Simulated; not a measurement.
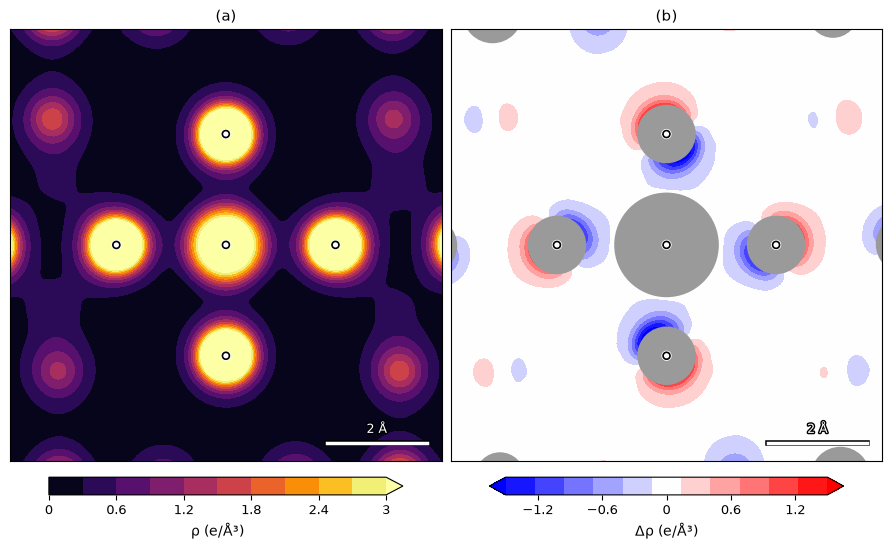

A point defect in SnO2, in a 48-site supercell (relaxed): (a) valence pseudo-density and (b) its difference from the perfect crystal, on a plane through the defect site (centre) and two of its neighbours; periodic copies of the defect may show near the edges. Circles mark nuclei; grey discs cover the cores in (b).

Host space group Pnnm; k mesh 2×2×1, Gaussian smearing of 0.05 eV; spin-polarised. The host cell comes from a database of computed structures, not from a measurement. Periodic copies of the defect are only 7.6 Å apart, so its states may overlap. The defect started at one place with small seeded moments; other sites and spin states weren't tried.

Method: DFT PBE, scalar-relativistic, plane waves, PAW.

> Which defect is it: interstitial Li, an oxygen vacancy or Y on a tin site?

Y on a tin site: the site holds an atom whose density differs from that of its host twins. Counted by group (filled d shells left out), the cell holds 1 valence electron fewer than the perfect one, and a moment of 0.3 μB.

Run times: 4 min (neutral defect) and 12 s (perfect supercell), on 4 threads of AMD EPYC 7R43 64-Core Processor (Zen 3), on a shared host.
